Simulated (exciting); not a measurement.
# AlNi (Pm-3m) in exciting: a series of runs

The runs below take AlNi through band structure, with PBE, LDA, PBEsol.

Program: exciting sodium. These are calculated values, not measurements. Logs are shortened: lines on timing, memory, paths and dates and some standing lists are left out, and cuts for length are marked.

### Step 1. The structure

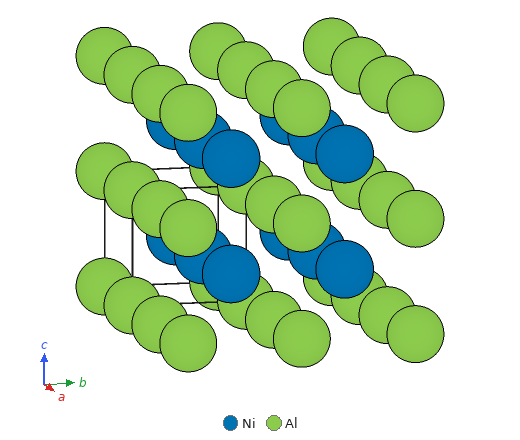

The structure, seen slightly off an axis (nickel blue, aluminium green).

### Step 2. Band structure, PBE, collinear spin, ferromagnetic start

Input file input.xml:

```xml
<input>
  <title>AlNi</title>
  <structure speciespath="./" tshift="false">
    <crystal scale="1">
      <basevect>5.444300965047 0.000000000000 0.000000000000</basevect>
      <basevect>0.000000000000 5.444300965047 0.000000000000</basevect>
      <basevect>0.000000000000 0.000000000000 5.444300965047</basevect>
    </crystal>
    <species speciesfile="Ni.xml" rmt="2">
      <atom coord="0.500000000000 0.500000000000 0.500000000000" bfcmt="0 0 -8"/>
    </species>
    <species speciesfile="Al.xml" rmt="2">
      <atom coord="0.000000000000 0.000000000000 0.000000000000" bfcmt="0 0 0"/>
    </species>
  </structure>
  <groundstate do="fromscratch" ngridk="9 9 9" rgkmax="9" gmaxvr="14" lmaxapw="10" lmaxmat="10" lmaxvr="8" xctype="GGA_PBE" stype="Fermi Dirac" swidth="0.00183747" nempty="24" ValenceRelativity="iora*" epsengy="1e-05" epspot="1e-05" maxscl="90" outputlevel="normal">
    <spin reducebf="0.5"/>
  </groundstate>
  <properties>
    <bandstructure>
      <plot1d>
        <path steps="80">
          <point coord="0 0 0" label="G"/>
          <point coord="0 0.5 0" label="X"/>
          <point coord="0.5 0.5 0" label="M"/>
          <point coord="0 0 0" label="G"/>
          <point coord="0.5 0.5 0.5" label="R"/>
          <point coord="0 0.5 0" label="X" breakafter="true"/>
          <point coord="0.5 0.5 0" label="M"/>
          <point coord="0.5 0.5 0.5" label="R"/>
        </path>
      </plot1d>
    </bandstructure>
  </properties>
</input>
```

Potentials or basis: all-electron LAPW+lo, shipped species files, valence relativity iora*.

Run with:

```
OMP_NUM_THREADS=1 exciting_smp
```

INFO.OUT:

```text
================================================================================
EXCITING SODIUM started
[... 10 lines left out ...]

 Lattice vectors (cartesian) :
      5.4443009650      0.0000000000      0.0000000000
      0.0000000000      5.4443009650      0.0000000000
      0.0000000000      0.0000000000      5.4443009650

 Reciprocal lattice vectors (cartesian) :
      1.1540848582      0.0000000000      0.0000000000
      0.0000000000      1.1540848582      0.0000000000
      0.0000000000      0.0000000000      1.1540848582

 Unit cell volume                           :     161.3713290895
 Brillouin zone volume                      :       1.5371393100

 Species :    1 (Ni)
     parameters loaded from                 :    Ni.xml
     name                                   :    nickel
     nuclear charge                         :     -28.00000000
     electronic charge                      :      28.00000000
     atomic mass                            :  106991.52300000
     muffin-tin radius                      :       2.00000000
     # of radial points in muffin-tin       :     350

     atomic positions (lattice) :
       1 :   0.50000000  0.50000000  0.50000000

     magnetic fields (cartesian) :
       1 :   0.00000000  0.00000000 -8.00000000

 Species :    2 (Al)
     parameters loaded from                 :    Al.xml
     name                                   :    aluminium
     nuclear charge                         :     -13.00000000
     electronic charge                      :      13.00000000
     atomic mass                            :   49184.33493000
     muffin-tin radius                      :       2.00000000
     # of radial points in muffin-tin       :     300

     atomic positions (lattice) :
       1 :   0.00000000  0.00000000  0.00000000

     magnetic fields (cartesian) :
       1 :   0.00000000  0.00000000  0.00000000

 Total number of atoms per unit cell        :       2

 Spin treatment                             :    spin-polarised
 Global magnetic field (cartesian) :        0.00000000   0.00000000   0.00000000
 collinear magnetisation in z-direction

 Number of Bravais lattice symmetries       :      48
 Number of crystal symmetries               :      48

 k-point grid                               :       9    9    9
 Total number of k-points                   :      35
 k-point set is reduced with crystal symmetries

 R^MT_min * |G+k|_max (rgkmax)              :       9.00000000
 Species with R^MT_min                      :       1 (Ni)
 Maximum |G+k| for APW functions            :       4.50000000
 Maximum |G| for potential and density      :      14.00000000

 G-vector grid sizes                        :      25    25    25
 Total number of G-vectors                  :    7497

 Maximum angular momentum used for
     APW functions                          :      10
     computing H and O matrix elements      :      10
     potential and density                  :       8
     inner part of muffin-tin               :       2

 Total nuclear charge                       :     -41.00000000
 Total electronic charge                    :      41.00000000
 Total core charge                          :      16.00000000
 Total valence charge                       :      25.00000000

 Number of empty states                     :      24
 Total number of valence states             :      74

 Maximum Hamiltonian size                   :     284
 Maximum number of plane-waves              :     265
 Total number of local-orbitals             :      19

 Exchange-correlation type                  :      20
     Perdew-Burke-Ernzerhof, Phys. Rev. Lett. 77, 3865 (1996)
     Generalised gradient approximation (GGA)

 Smearing scheme                            :    Fermi-Dirac
 Smearing width                             :       0.00183747

 Using multisecant Broyden potential mixing
[... 16 lines left out ...]
+ SCF iteration number :    1                                                  +
++++++++++++++++++++++++++++++++++++++++++++++++++++++++++++++++++++++++++++++++
 Total energy                               :     -1772.12688224
 _______________________________________________________________
 Fermi energy                               :         0.33366016
 Kinetic energy                             :      1784.23887146
 Coulomb energy                             :     -3473.60270019
 Exchange energy                            :       -80.89902293
 Correlation energy                         :        -1.86403058
 No external B-field energy in total energy

 DOS at Fermi energy (states/Ha/cell)       :        16.19857329

 Electron charges :
     core                                   :        16.00000000
     core leakage                           :         0.00366620
     valence                                :        25.00000000
     interstitial                           :         3.34615749
     charge in muffin-tin spheres :
                  atom     1    Ni          :        26.82883271
                  atom     2    Al          :        10.82500980
     total charge in muffin-tins            :        37.65384251
     total charge                           :        41.00000000
[... 626 lines left out ...]
 Moments :
     interstitial                           :        -0.00000119
     moment in muffin-tin spheres :
                  atom     1    Ni          :         0.00000827
                  atom     2    Al          :        -0.00000027
     total moment in muffin-tins            :         0.00000800
     total moment                           :         0.00000681

 RMS change in effective potential (target) :  0.661486E-08  ( 0.100000E-04)
 Absolute change in total energy   (target) :  0.222037E-05  ( 0.100000E-04)
 Charge distance                   (target) :  0.496612E-08  ( 0.100000E-04)

++++++++++++++++++++++++++++++++++++++++++++++++++++++++++++++++++++++++++++++++
| Convergency criteria checked for the last 2 iterations                       +
| Convergence targets achieved. Performing final SCF iteration                 +
++++++++++++++++++++++++++++++++++++++++++++++++++++++++++++++++++++++++++++++++
 Total energy                               :     -1763.70324807
 _______________________________________________________________
 Fermi energy                               :         0.34663951
 Kinetic energy                             :      1788.38957188
 Coulomb energy                             :     -3469.77121123
 Exchange energy                            :       -80.45908588
 Correlation energy                         :        -1.86252284
 No external B-field energy in total energy

 DOS at Fermi energy (states/Ha/cell)       :        21.22052654

 Electron charges :
     core                                   :        16.00000000
     core leakage                           :         0.00365715
     valence                                :        25.00000000
     interstitial                           :         3.60943291
     charge in muffin-tin spheres :
                  atom     1    Ni          :        26.44272357
                  atom     2    Al          :        10.94784352
     total charge in muffin-tins            :        37.39056709
     total charge                           :        41.00000000

 Moments :
     interstitial                           :        -0.00000069
     moment in muffin-tin spheres :
                  atom     1    Ni          :         0.00000480
                  atom     2    Al          :        -0.00000015
     total moment in muffin-tins            :         0.00000465
     total moment                           :         0.00000396

++++++++++++++++++++++++++++++++++++++++++++++++++++++++++++++++++++++++++++++++
[... 7 lines left out ...]

--------------------------------------------------------------------------------
- CAUTION! Warnings have been written in file WARNING.OUT !                    -
--------------------------------------------------------------------------------
================================================================================
| EXCITING SODIUM stopped                                                      =
================================================================================
```

WARNINGS.OUT:

```text
Inversion symmetry is present. Consider using input%groundstate%solver%type = "inversionsymmetry"
```

It took 98 s on 1 thread of Arm Neoverse V2, shared host; peak memory 0.15 GiB.

What came out:

```
Free energy                                       : -47992.8169 eV
Band gap on the k mesh                            : none (metal or under the smearing width)
Net moment                                        : 0.00 μB per cell
All electrons inside the program's atomic spheres : Ni 26.44; Al 10.95 (radii Ni 2.0, Al 2.0 bohr)
```

Levels at the corners of the path, in eV from the Fermi level:
Spin up:
| point | band 10 | band 11 | band 12 | band 13 | band 14 | band 15 |
| --- | --- | --- | --- | --- | --- | --- |
| Γ | -1.55 | -1.55 | -1.55 | 5.47 | 5.47 | 5.47 |
| X | -2.25 | -2.25 | -1.46 | -0.65 | 8.27 | 9.98 |
| M | -2.90 | -2.08 | -2.08 | -1.02 | 1.45 | 2.48 |
| Γ | -1.55 | -1.55 | -1.55 | 5.47 | 5.47 | 5.47 |
| R | -0.99 | -0.99 | 1.97 | 1.97 | 1.97 | 3.68 |
| X | -2.25 | -2.25 | -1.46 | -0.65 | 8.27 | 9.98 |
| M | -2.90 | -2.08 | -2.08 | -1.02 | 1.45 | 2.48 |
| R | -0.99 | -0.99 | 1.97 | 1.97 | 1.97 | 3.68 |
Spin down:
```tsv
point	band 8	band 9	band 10	band 11	band 12	band 13	band 14	band 15	band 16	band 17
Γ	-3.25	-3.25	-1.55	-1.55	-1.55	5.47	5.47	5.47	8.14	8.14
X	-6.81	-2.77	-2.25	-2.25	-1.46	-0.65	8.27	9.98	9.98	10.90
M	-3.39	-2.90	-2.90	-2.08	-2.08	-1.02	1.45	2.48	12.26	15.20
Γ	-3.25	-3.25	-1.55	-1.55	-1.55	5.47	5.47	5.47	8.14	8.14
R	-4.11	-4.11	-0.99	-0.99	1.97	1.97	1.97	3.68	4.46	4.46
X	-6.81	-2.77	-2.25	-2.25	-1.46	-0.65	8.27	9.98	9.98	10.90
M	-3.39	-2.90	-2.90	-2.08	-2.08	-1.02	1.45	2.48	12.26	15.20
R	-4.11	-4.11	-0.99	-0.99	1.97	1.97	1.97	3.68	4.46	4.46
```

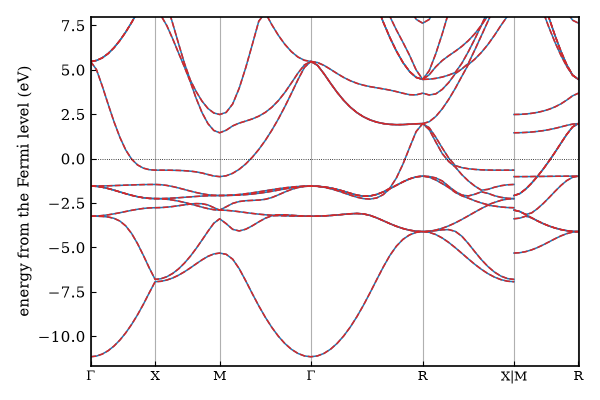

Bands along the path; spin up solid blue, spin down dashed red. Deeper bands lie below the picture.

Caveat: the log's total energy holds no entropy term; the free energy is that total less TS from the occupations; the starting moments collapsed, and a magnetic state may lie lower.

[end of part 1 of 2]
